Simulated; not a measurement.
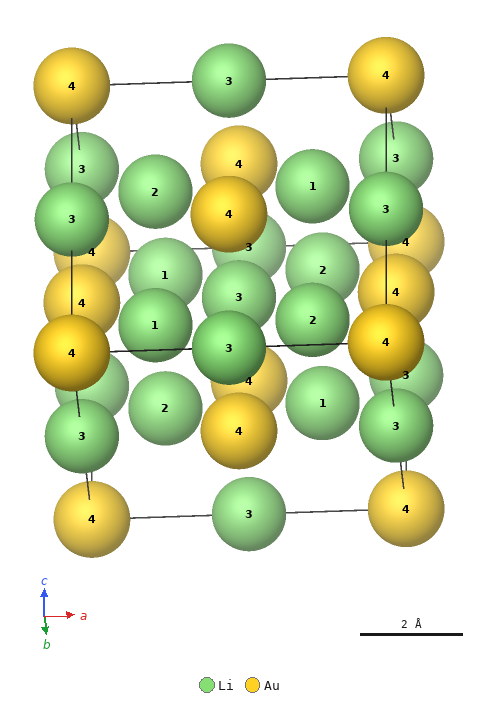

Figure 1. The input geometry (spheres-only view of the cell 4 times as large as that of the calculation, set on its symmetry axes, seen at an oblique angle; atoms are numbered from 1 in the order of the input). An atom can appear more than once, as a periodic image.

Li₃Au: geometry relaxation

- system: Li₃Au (Fm-3m, 4 atoms in the cell)
- method: DFT PBEsol, scalar-relativistic, plane waves, PAW, no spin polarisation

The structure derives from an entry of the Crystallography Open Database. It belongs to a series of runs on one base structure; here: cell and atoms relaxed tightly for response. Figures and captions count atoms from 1; the log counts them from 0 in places.

**What the program printed**
```
Engine: dft, aarch64-unknown-linux-gnu
Pseudopotentials: kind: paw
Pseudopotential: Li, paw, valence charge 3, recommended cutoff 420 eV (normal), Li.paw
Pseudopotential: Au, paw, valence charge 19, recommended cutoff 420 eV (normal), Au.paw
Functional definition: PBEsol
  exchange = pbesol_x
  correlation = pbesol_c
Crystal: 4 atoms, lattice volume = 60.113 Å³
Basis set: ecut = 420 eV, 1211 PW (Γ), exchange–correlation on 60×60×60 points (8 copies of the dense FFT grid, shifted against one another)
Bands: 18, of which v1, the nominal top of the filled ones, is band 14 counted from 1 (13 counted from 0)
Symmetry: 48 space group operations
Space group: Fm-3m (ITA 225), of the structure as read, at distance tolerance 3.9e-5 Å
k-points: 72 of 1728
Non-local potential: Li, projectors of the file, l = 0: 3, l = 1: 2, l = 2: 1
Non-local potential: Au, projectors of the file, l = 0: 3, l = 1: 2, l = 2: 2, l = 3: 1
PAW form: soft (Blöchl's): semilocal exchange-correlation on the pseudo side does not see the compensation charge
PAW frozen core: Au, regenerated for the run's functional, and the local potential with it (the file was generated under x = pbe(κ = 0.804, μ = 0.2195149727645171), c = pbe(β = 0.06672455060314922))
PAW one-centre angular grid: Li, 110 points (default); XC on 64 Gauss nodes
PAW one-centre angular grid: Au, 590 points (default); XC on 64 Gauss nodes
Initial density: superposition of atomic densities (neutral atoms: chi_scale 0, normalization atom), corrected by the library's trained network
Initial wavefunctions: pseudopotential atomic-orbital guess
Functional: x = pbesol(κ = 0.804, μ = 0.12345679012345678), c = pbesol(β = 0.046)
SCF iter   1: F=—  HF=-13617.616385 eV  |F-HF|=—  |Δ(HF+E_count)|=         —  Δρ=3.42e-3  dr2=5.39e-3  ethr=1.77e-3  ⟨swp⟩=3.4  Hψ=5219  notcnv=0
preconditioner: auto → Kerker (q_TF=auto, 2.402 Å⁻¹)  [metal: Δε(μ)=0.043 eV  Ē_g=7.506 eV  σ=0.150 eV  W_gap=0.07  n_scr=14 (ndim 8)  ℏωp=17.9 eV  f_vac=0.000  D(μ)=1.34/eV (n_scr^D=8)]
SCF iter   2: F=—  HF=-13617.613795 eV  |F-HF|=—  |Δ(HF+E_count)|=   2.59e-3  Δρ=1.34e-3  dr2=5.11e-4  ethr=1.93e-5  ⟨swp⟩=2.8  Hψ=2609  notcnv=0
SCF iter   3: F=—  HF=-13617.613295 eV  |F-HF|=—  |Δ(HF+E_count)|=   5.00e-4  Δρ=3.87e-4  dr2=8.66e-5  ethr=1.83e-6  ⟨swp⟩=2.0  Hψ=1871  notcnv=0
SCF iter   4: F=—  HF=-13617.613248 eV  |F-HF|=—  |Δ(HF+E_count)|=   4.70e-5  Δρ=1.38e-4  dr2=2.35e-5  ethr=3.09e-7  ⟨swp⟩=2.0  Hψ=2025  notcnv=0
SCF iter   5: F=—  HF=-13617.613240 eV  |F-HF|=—  |Δ(HF+E_count)|=   7.95e-6  Δρ=3.71e-5  dr2=1.17e-6  ethr=8.38e-8  ⟨swp⟩=2.0  Hψ=1485  notcnv=0
SCF iter   6: F=-13617.613239 eV  HF=-13617.613239 eV  |F-HF|=1.30e-8  |Δ(HF+E_count)|=   3.22e-7  Δρ=7.32e-6  dr2=3.74e-8  ethr=3.57e-10  ⟨swp⟩=5.9  Hψ=7833  notcnv=0
the search or the solves at the SCF's close seem to have found levels that the self-consistency loop had missed (the run counts 1). By its estimate they hold under 1e-12 electrons; where the run keeps them, the occupations were computed again with them
SCF 1 converged in 6 iterations: F = -13617.613239 eV  dr2 = 3.74e-8
  greatest PAW one-centre occupation: 1.001 electrons in one spin orbital (limit 2), on the Au atom at site 3 (counted from 0), in its partial waves of l = 0
relax step   1: F+E_penalty+E_count = -13617.61323938 eV  Δ(F+E_penalty+E_count) = +0.000e0 eV  max|allowed force component| = 1.735e-17 eV/Å  Δτ_max = 0.0000 Å  P = +0.044 GPa  Ω = 60.113 Å³  (6 SCF iters, dr2 threshold 1.00e-7 eV, accepted)
Crystal: 4 atoms, lattice volume = 60.192 Å³
Basis set: ecut = 420 eV, 1243 PW (Γ), exchange–correlation on 60×60×60 points (8 copies of the dense FFT grid, shifted against one another)
Initial density: handed on by an earlier stage of this run
Initial wavefunctions: those handed on with the density
iter 1 solved again at ethr=8.06e-8 eV; its pass at ethr=3.10e-3 eV (dr2=2.26e-5 eV) is discarded
SCF iter   1: F=—  HF=-13617.613273 eV  |F-HF|=—  |Δ(HF+E_count)|=         —  Δρ=1.55e-4  dr2=2.97e-5  ethr=8.06e-8  ⟨swp⟩=2.0  Hψ=5932  notcnv=0
preconditioner: auto → Kerker (q_TF=auto, 2.402 Å⁻¹)  [metal: Δε(μ)=0.040 eV  Ē_g=7.529 eV  σ=0.150 eV  W_gap=0.07  n_scr=14 (ndim 8)  ℏωp=17.9 eV  f_vac=0.000  D(μ)=1.34/eV (n_scr^D=8)]
SCF iter   2: F=—  HF=-13617.613254 eV  |F-HF|=—  |Δ(HF+E_count)|=   1.97e-5  Δρ=6.44e-5  dr2=4.31e-6  ethr=8.06e-8  ⟨swp⟩=2.0  Hψ=1592  notcnv=0
SCF iter   3: F=—  HF=-13617.613242 eV  |F-HF|=—  |Δ(HF+E_count)|=   1.21e-5  Δρ=2.68e-5  dr2=5.70e-7  ethr=1.54e-8  ⟨swp⟩=2.2  Hψ=1629  notcnv=0
SCF iter   4: F=—  HF=-13617.613241 eV  |F-HF|=—  |Δ(HF+E_count)|=   1.91e-7  Δρ=5.33e-6  dr2=2.02e-8  ethr=2.04e-9  ⟨swp⟩=2.0  Hψ=2259  notcnv=0
SCF iter   5: F=-13617.613241 eV  HF=-13617.613241 eV  |F-HF|=4.18e-10  |Δ(HF+E_count)|=   3.94e-9  Δρ=1.34e-6  dr2=1.24e-9  ethr=1.74e-11  ⟨swp⟩=6.3  Hψ=6318  notcnv=0
SCF 2 converged in 5 iterations: F = -13617.613241 eV  dr2 = 1.24e-9
relax step   2: F+E_penalty+E_count = -13617.61324145 eV  Δ(F+E_penalty+E_count) = -2.071e-6 eV  max|allowed force component| = 9.483e-17 eV/Å  Δτ_max = 0.0000 Å  P = -0.004 GPa  Ω = 60.192 Å³  energy of the carried Pulay correction = -7.687e-6 eV  (5 SCF iters, dr2 threshold 4.86e-9 eV, accepted)
Initial wavefunctions: pseudopotential atomic-orbital guess (no wavefunctions were taken with the density)
iter 1 solved again at ethr=3.58e-8 eV; its pass at ethr=3.10e-3 eV (dr2=1.00e-5 eV) is discarded
SCF iter   1: F=—  HF=-13617.613268 eV  |F-HF|=—  |Δ(HF+E_count)|=         —  Δρ=5.11e-5  dr2=3.59e-8  ethr=3.58e-8  ⟨swp⟩=3.0  Hψ=8775  notcnv=0
preconditioner: auto → Kerker (q_TF=auto, 2.402 Å⁻¹)  [metal: Δε(μ)=0.040 eV  Ē_g=7.525 eV  σ=0.150 eV  W_gap=0.07  n_scr=14 (ndim 8)  ℏωp=17.9 eV  f_vac=0.000  D(μ)=1.34/eV (n_scr^D=8)]
SCF iter   2: F=—  HF=-13617.613248 eV  |F-HF|=—  |Δ(HF+E_count)|=   1.96e-5  Δρ=2.59e-5  dr2=8.89e-9  ethr=1.28e-10  ⟨swp⟩=2.0  Hψ=2063  notcnv=0
SCF iter   3: F=—  HF=-13617.613248 eV  |F-HF|=—  |Δ(HF+E_count)|=   2.54e-7  Δρ=1.03e-6  dr2=2.20e-10  ethr=3.18e-11  ⟨swp⟩=2.2  Hψ=1613  notcnv=0
SCF iter   4: F=—  HF=-13617.613248 eV  |F-HF|=—  |Δ(HF+E_count)|=  2.86e-10  Δρ=2.19e-7  dr2=4.28e-11  ethr=1.00e-12  ⟨swp⟩=2.4  Hψ=2225  notcnv=0
SCF iter   5: F=—  HF=-13617.613248 eV  |F-HF|=—  |Δ(HF+E_count)|=  7.28e-12  Δρ=8.15e-8  dr2=6.37e-12  ethr=1.00e-12  ⟨swp⟩=1.0  Hψ=1296  notcnv=0
SCF iter   6: F=-13617.613248 eV  HF=-13617.613248 eV  |F-HF|=7.28e-12  |Δ(HF+E_count)|=  1.27e-11  Δρ=2.56e-8  dr2=2.41e-13  ethr=1.00e-12  ⟨swp⟩=4.9  Hψ=4564  notcnv=0
SCF 3 converged in 6 iterations: F = -13617.613248 eV  dr2 = 2.41e-13
relax step   3: F+E_penalty+E_count = -13617.61324782 eV  Δ(F+E_penalty+E_count) = -6.368e-6 eV  max|allowed force component| = 1.087e-16 eV/Å  Δτ_max = 0.0000 Å  P = -0.004 GPa  Ω = 60.192 Å³  stress off target by 4.27e-3 GPa  SCF on the basis re-selected at this cell (its energy is not comparable with the rows above)  (6 SCF iters)
```

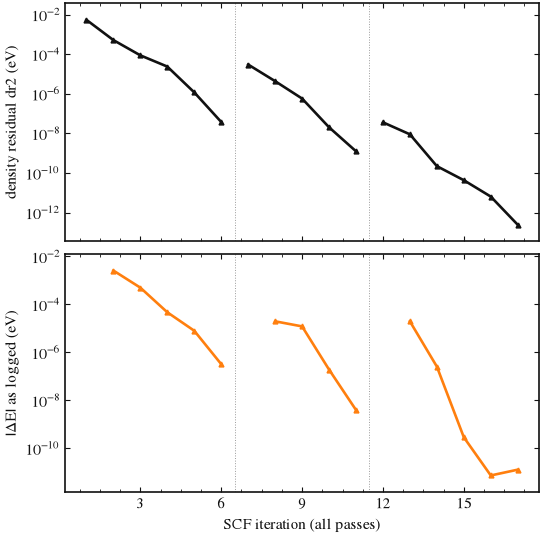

Figure 2. Convergence of the self-consistent field: density residual dr2 and size of the energy change against the SCF iteration. The dotted lines part the SCF passes of the relaxation: geometry steps, rejected trials and re-solves on a re-selected basis. The passes take 6, 5 and 6 iterations.

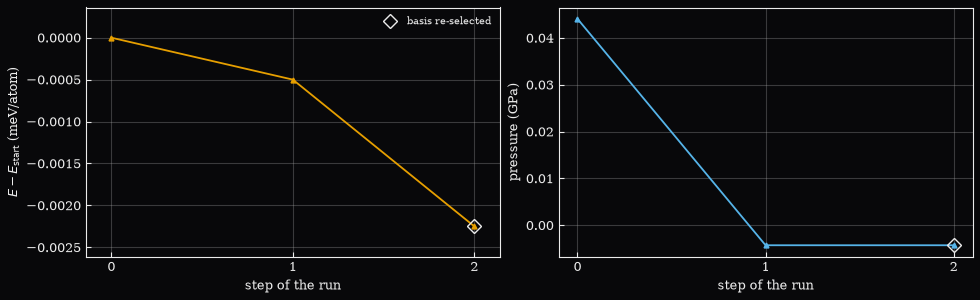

Figure 3. Progress of the relaxation, step by step (the first geometry is step 0 here and step 1 in the log). After 1 geometry step the energy has fallen by next to nothing (0.0 meV per atom). All forces vanish by symmetry, so only the cell relaxes. The pressure goes from 0.04 to 0.00 GPa. The atoms keep their places relative to the cell (all moves are under 0.005 Å). Cell: a = b = c 6.218 → 6.221 Å (0.0 %). Volume +0.1 %. The space group stays Fm-3m (No. 225). A last SCF at the same geometry on a re-selected plane-wave basis shifts the energy by next to nothing (0.0 meV per atom).

```
basis re-selected at this cell: Δ(F+E_penalty+E_count) = -6.368e-6 eV, ΔP = -0.000 GPa vs the last step (what re-selecting the basis moved, of the pressure what is left beyond the Pulay correction that the steps carried, after the strain that the cell walked since its last selection, with what the two solves' SCF thresholds leave and, on support functions, any second-order correction that the steps lacked; it is no measure of the basis error at this ecutwfc). This SCF's stress stands 4.27e-3 GPa from its target on what of the cell is left free (relax.cell.stress_tol is 1.00e-2 GPa) and its largest allowed force component is 1.09e-16 eV/Å (relax.f_tol is 1.00e-3 eV/Å): within both
SCF converged after 6 iterations
Free energy (F): -13617.613248 eV
Harris-Foulkes:  -13617.613248 eV  (|F-HF|=7.28e-12)
Internal energy: -13617.514753 eV  (E = F + TS)
E sigma→0 (E₀):  -13617.564000 eV
Entropy (-TS):   -0.098495 eV (-24.624 meV/atom)
Fermi energy:    7.311220 eV
--- Per-component energies (eV) ---
  E_band       = -674.836825
  E_kinetic    = 671.922903
  E_local      = -3217.318722  (includes V_loc(G=0)·N_el)
  E_nonlocal   = -24.243783
  E_hartree    = 1304.706317
  E_xc         = -258.800919
  E_vxc        = -316.378219  (∫ρ·V_xc dr)
  E_paw        = -9623.800967  (= ΣΔE_a)
  E_vpaw       = -398.233054  (= ΣTr[D̂ρ^β])
  E_aug_tail   = 0.001402  (compensation charges beyond the density's cutoff)
  E_ewald      = -2470.290464
  E_core_change = 0.309479  (= ΣΔE_core)
  E_smearing   = -0.098495  (= −TS)
  E_closure    = 0.000000  (closes the sum)
  Σ components = -13617.613248   (vs F -13617.613248, Δ=0.00e0)
--- Forces (eV/Å), atoms counted from 1 ---
  atom   1  Li    -0.00000000    -0.00000000     0.00000000
  atom   2  Li     0.00000000     0.00000000    -0.00000000
  atom   3  Li     0.00000000    -0.00000000    -0.00000000
  atom   4  Au    -0.00000000     0.00000000     0.00000000
  max |Σ_I F_I| component: 9.25e-18 eV/Å
--- Stress (GPa, compression-positive) ---
       -0.004273       0.000000       0.000000
        0.000000      -0.004273       0.000000
        0.000000       0.000000      -0.004273
  P = ⅓ Tr σ = -0.0043 GPa (-0.043 kbar)
--- Band table (eV; the first three rows and the last of 72) ---
  k-point 0: bands = ["-98.4332", "-49.7989", "-49.7989", "-49.7989", "-38.3784", "-37.7990", "-37.7832", "1.2380", "2.7654", "2.7654", "2.7654", "3.1603", "3.1603", "11.3928", "11.3928", "11.3928", "13.3183", "13.3183"]
  k-point 1: bands = ["-98.4332", "-49.7989", "-49.7989", "-49.7989", "-38.3783", "-37.7988", "-37.7835", "1.3012", "2.7712", "2.7805", "2.7805", "3.1525", "3.1525", "10.5868", "11.2812", "11.2812", "13.4625", "13.4625"]
  k-point 2: bands = ["-98.4332", "-49.7990", "-49.7989", "-49.7989", "-38.3779", "-37.7981", "-37.7844", "1.4836", "2.7958", "2.8149", "2.8149", "3.1397", "3.1397", "9.2275", "11.0446", "11.0446", "13.2598", "13.2598"]
  k-point 71: bands = ["-98.4332", "-49.7993", "-49.7993", "-49.7991", "-38.3760", "-37.7917", "-37.7917", "2.7558", "2.9597", "2.9790", "2.9790", "3.2729", "3.9191", "6.6803", "6.6803", "7.3852", "13.1543", "15.1176"]
--- Relaxed structure (2 steps of the walk, 2 accepted, 1 SCFs on fresh bases) ---
  F+E_penalty+E_count = -13617.61324782 eV   max|allowed force component| = 1.087e-16 eV/Å   (the final SCF, on the basis selected at the relaxed cell)
  cell:  # Å, volume = 60.1920 Å³
    - [-4.585834829606032e-34, 3.1105439991976884, 3.1105439991976884]
    - [3.1105439991976884, -2.5476860164477963e-35, 3.1105439991976884]
    - [3.1105439991976884, 3.1105439991976884, -2.5476860164477963e-35]
  atoms:
    - { symbol: Li, position: [0.24999999999999997, 0.24999999999999997, 0.24999999999999997] }
    - { symbol: Li, position: [0.75, 0.75, 0.75] }
    - { symbol: Li, position: [0.49999999999999994, 0.49999999999999994, 0.49999999999999994] }
    - { symbol: Au, position: [6.291106911832106e-36, 2.4680496346418256e-35, -1.1291730354570437e-36] }
```

**Trajectory as extended XYZ (Å, eV, eV/Å), 3 frames, from step=1 to step=3**
```
4
Lattice="0.0000 3.1092 3.1092 3.1092 0.0000 3.1092 3.1092 3.1092 0.0000" Properties=species:S:1:pos:R:3:forces:R:3 step=1 energy=-13617.61324 pressure_GPa=0.04
Li    1.5546    1.5546    1.5546    0.0000   0.0000   0.0000
Li    4.6638    4.6638    4.6638    0.0000   0.0000   0.0000
Li    3.1092    3.1092    3.1092    0.0000   0.0000   0.0000
Au    0.0000    0.0000    0.0000    0.0000   0.0000   0.0000
4
Lattice="0.0000 3.1105 3.1105 3.1105 0.0000 3.1105 3.1105 3.1105 0.0000" Properties=species:S:1:pos:R:3:forces:R:3 step=2 energy=-13617.61324 pressure_GPa=-0.00
Li    1.5553    1.5553    1.5553    0.0000   0.0000   0.0000
Li    4.6658    4.6658    4.6658    0.0000   0.0000   0.0000
Li    3.1105    3.1105    3.1105    0.0000   0.0000   0.0000
Au    0.0000    0.0000    0.0000    0.0000   0.0000   0.0000
4
Lattice="0.0000 3.1105 3.1105 3.1105 0.0000 3.1105 3.1105 3.1105 0.0000" Properties=species:S:1:pos:R:3:forces:R:3 step=3 energy=-13617.61325 pressure_GPa=-0.00
Li    1.5553    1.5553    1.5553    0.0000   0.0000   0.0000
Li    4.6658    4.6658    4.6658    0.0000   0.0000   0.0000
Li    3.1105    3.1105    3.1105    0.0000   0.0000   0.0000
Au    0.0000    0.0000    0.0000    0.0000   0.0000   0.0000
```

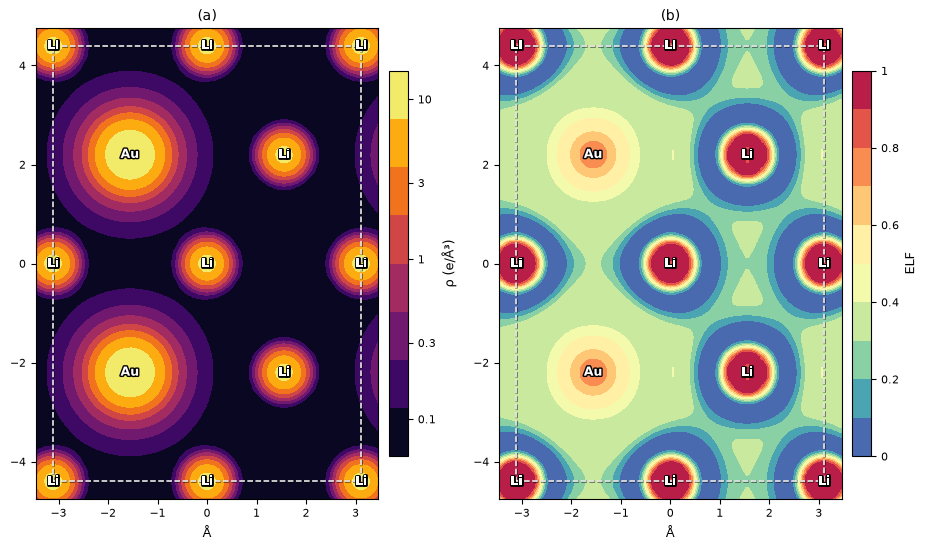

Figure 4. (a) valence charge density (pseudo); (b) ELF on the (101) plane of the conventional cell. The section cuts through Li and Au sites. Li–Au (2.69 Å): ρ is about 0.24 e/Å³ halfway; the ELF is about 0.35 at the midpoint (a largely ionic contact). Li–Li (2.69 Å): the density is about 0.06 e/Å³ at the midpoint; the ELF is about 0.20 at the midpoint; no localised pair between them. Away from the nuclei the density in this plane falls to 0.06 e/Å³ at its lowest. The strong features right at Li and Au lie inside the PAW spheres (semicore, d or f shells) and say nothing about bonding. In a PAW calculation such maps are meaningful between the atoms, not at the nuclei.

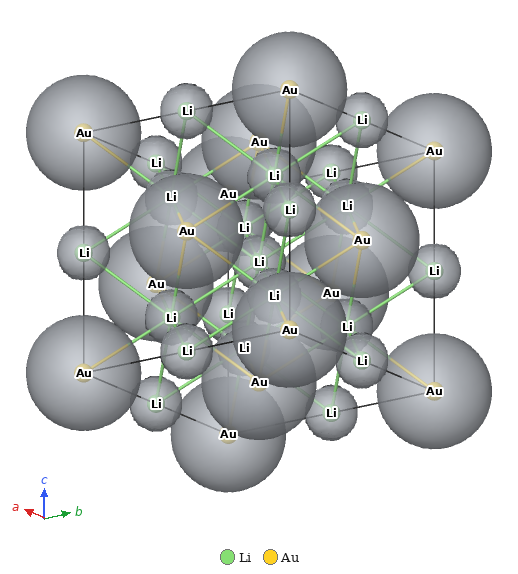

Figure 5. Isosurface of the valence pseudo-density at 0.2 e/Å³ (grey), seen at an oblique angle. Sticks mark near contacts. The outline is the cell set on symmetry axes. At this value the density breaks into separate islands; it holds about 85 % of the electrons treated as valence (semicore included). It is pinched off along the Li–Au (2.69 Å) and Li–Li (2.69 Å) contacts. On the grid the lowest density along these lines, outside the cores, is 0.12 e/Å³ (Li–Au, 2.69 Å) and 0.06 e/Å³ (Li–Li, 2.69 Å).

This output came from the following input.

**Input**
```yaml
crystal:
  lattice:
    - [0.0, 3.1091867094, 3.1091867094]
    - [3.1091867094, 0.0, 3.1091867094]
    - [3.1091867094, 3.1091867094, 0.0]
  atoms:
    - { symbol: Li, position: [0.25, 0.25, 0.25] }
    - { symbol: Li, position: [0.75, 0.75, 0.75] }
    - { symbol: Li, position: [0.5, 0.5, 0.5] }
    - { symbol: Au, position: [0.0, 0.0, 0.0] }
basis:
  ecutwfc: 420
kpoints:
  mp_grid: { grid: [12, 12, 12] }
hamiltonian:
  xc: pbesol
scf:
  occupations: { method: fermi_dirac, width: 0.15 }
output:
  forces: true
  stress: true
  eigenvalues: true
  write_density: true
  write_potential: true
  elf: true
  volumetric_format: npy
relax:
  adjacent_minimum: "off"
  f_tol: 0.001
  max_steps: 60
  cell: { stress_tol: 0.01 }
```

Launch command:
```bash
dft run input.yaml --threads 1 --pin off --max-ram 3072MiB --backend cpu --events-out ev --progress --plain --runs-dir out
```

**Summary**

| quantity | value |
| --- | --- |
| outcome | converged |
| space group (tolerance 0.01 Å) | Fm-3m (225) |
| electrons treated | 28 |
| free energy | −13617.6132 eV |
| Fermi energy | 7.311 eV |
| gap on the k-point mesh | none (metallic) |
| pressure | 0.00 GPa |
| final volume | 60.19 Å³ |
| largest force (length of the vector) at the end | under 0.001 eV/Å |
| final cell | a = 4.399 Å, b = 4.399 Å, c = 4.399 Å, α = 60.00°, β = 60.00°, γ = 60.00° |
| hardware | 1 thread of Arm Neoverse N1, 24 GiB of memory available, shared host |
| wall time | 21 s |
| peak memory | 0.37 GiB |

Results for this metal are sensitive to the k-point mesh. Spin–orbit coupling is left out, which matters for Au.
